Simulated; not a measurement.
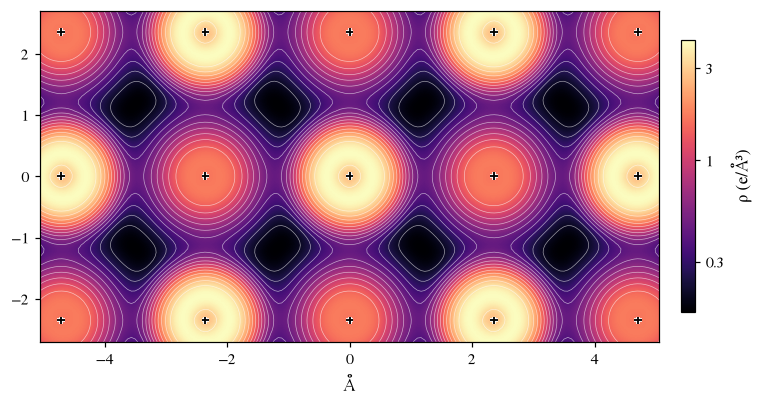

The valence pseudo-density on a plane through atoms (crosses mark nuclei in the plane).

Level of theory: DFT PBE, scalar-relativistic, plane waves, PAW.

Candidates:
A. Li, a = 3.05 Å, b = 3.05 Å, c = 10.02 Å, α = 90.00°, β = 90.00°, γ = 120.00°. Space group P6₃/mmc; a cell that goes back to a database of computed crystals (as listed there, or changed since), not necessarily the ambient phase.
B. ZrC, a = 4.71 Å, b = 4.71 Å, c = 4.71 Å, α = 90.00°, β = 90.00°, γ = 90.00°. Space group Fm-3m.
C. Rh, a = 3.75 Å, b = 3.75 Å, c = 3.75 Å, α = 90.00°, β = 90.00°, γ = 90.00°. Space group Fm-3m; changed on purpose from its base cell (volume × 0.94); computed pressure about 19 GPa in this cell; computed without spin polarisation.

Q: Which candidate gave the map?

A: Candidate B: ZrC on the (010) plane of the conventional cell, which holds Zr and C. Zr–C (2.35 Å): ρ is about 0.45 e/Å³ halfway.

Time and hardware: 3 timed runs behind this needed 3.5 to 21 s of wall time each, on one thread of AMD EPYC 7R43 (Zen 3) or Intel Xeon Platinum 8259CL (Skylake/Cascade Lake). The hosts were shared with other jobs. The program was a development build.
